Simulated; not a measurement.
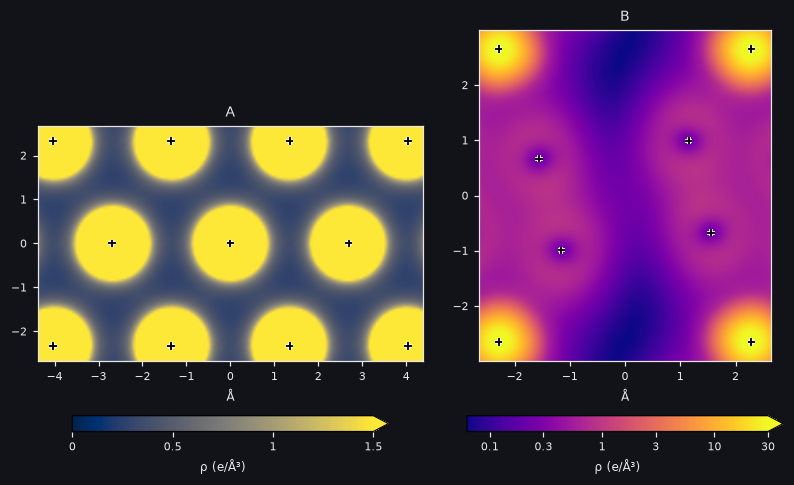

The valence pseudo-density of 2 systems, each on a plane through atoms (crosses mark nuclei in the plane).

These are results of DFT PBEsol, scalar-relativistic, plane waves, PAW, not measurements.

System 1: Rh, the (001) plane of the conventional cell. Space group P-3m1; not relaxed (largest force 0.3 eV/Å); computed pressure about −9 GPa in this cell; computed without spin polarisation.

```yaml
crystal:
  lattice:
    - [1.90155, -1.90155, 0.00000]
    - [0.00000, 1.90155, -1.90155]
    - [8.76090, 8.76090, 8.76090]
  atoms:
    - { symbol: Rh, position: [0.66667, 0.33333, 0.63825] }
    - { symbol: Rh, position: [0.33333, 0.66667, 0.36175] }
    - { symbol: Rh, position: [0.00000, 0.00000, 0.78295] }
    - { symbol: Rh, position: [0.66667, 0.33333, 0.07235] }
    - { symbol: Rh, position: [0.33333, 0.66667, 0.92765] }
    - { symbol: Rh, position: [0.00000, 0.00000, 0.21705] }
```

System 2: FeB4, the (001) plane of the conventional cell. Space group Pnnm; computed pressure about −9 GPa in this cell; computed without spin polarisation.

```xyz
10
Lattice="4.5786 0.0000 0.0000 0.0000 5.2981 0.0000 0.0000 0.0000 2.9991" Properties=species:S:1:pos:R:3 pbc="T T T"
Fe    0.0000    0.0000    0.0000
Fe    2.2893    2.6490    1.4995
B     1.1387    1.6546    0.0000
B     3.4399    3.6435    0.0000
B     3.4280    0.9945    1.4995
B     1.1506    4.3036    1.4995
B     1.5618    0.6692    1.4995
B     3.0168    4.6289    1.4995
B     3.8511    1.9799    0.0000
B     0.7275    3.3182    0.0000
```

Question: Match each panel to its system.

Answer: Panel A is system 1, Rh: the plane holds Rh. Rh–Rh (2.69 Å): ρ is about 0.36 e/Å³ halfway. Panel B is system 2, FeB4: the plane holds Fe and B. B–B (1.71 Å): ρ is about 0.84 e/Å³ halfway.

Cost: of two timed runs behind this (PBEsol single point; inputs of 6 to 10 atoms), the shorter needed 16 s of wall time and the longer 34 s, on 2 threads of Arm Neoverse V2. Launch command: `dft run input.yaml --threads 2 --pin off --max-ram 5120MiB --backend cpu --events-out ev --progress --plain --runs-dir out`. The hosts were shared, so the times are rough. The program was a development build.
